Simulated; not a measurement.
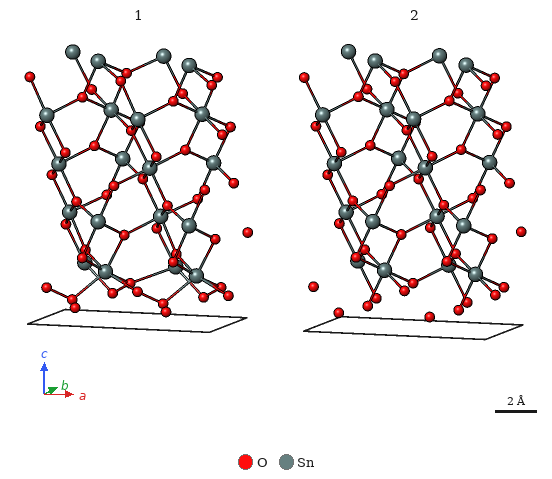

Two geometries of a slab of composition SnO₂ (cut from the P4_2/mnm phase), drawn at one scale. One is the start of a relaxation, the other its converged end. Style: ball-and-stick. Shown: the 2 × 1 repeat of the cell, outlined in the plane, without the vacuum (origin shifted), slightly off an axis.

The calculation used DFT PBEsol, scalar-relativistic, plane waves, PAW. Set-up: plane-wave cutoff 420 eV; k-point mesh 6 × 5 × 1; occupations gaussian; smearing width 0.05 eV; no spin polarisation; dipole correction; atoms relaxed in a fixed cell; force threshold 0.02 eV/Å; at most 60 steps.

Which of the two is the end point?

Answer. Structure 1 is the relaxed one. Case: (1 0 1) slab, atoms relaxed. The slab is the (1 0 1) face of SnO2. The largest moves relative to the structure's centre, 1.07 Å, are those of O atoms. By element the largest moves are O 1.07 Å, Sn 0.18 Å. The lattice vectors keep their values. Among the contacts that change: O–O 2.925 → 1.434 Å, O–Sn 2.066 → 2.412 Å, O–Sn 2.070 → 2.171 Å, O–Sn 2.070 → 2.127 Å. New near contacts form, among them: O–O (2.92 → 1.43 Å). Among the angles between lasting bonds that change: O–Sn–O 180.0° → 156.4°, O–Sn–O 78.3° → 99.3°, O–Sn–O 90.0° → 109.3°. Over 11 accepted moves (13 points after the start) the energy falls by 4.260 eV per cell of the calculation. Largest force component: 1.3 eV/Å at the start, 0.0039 eV/Å at the end. The line search rejected the trial steps at points 9, 12 of the run, counted from 0. Cost: 21 min on 4 threads of Arm Neoverse V1 (shared host), peak memory 2.9 GiB.
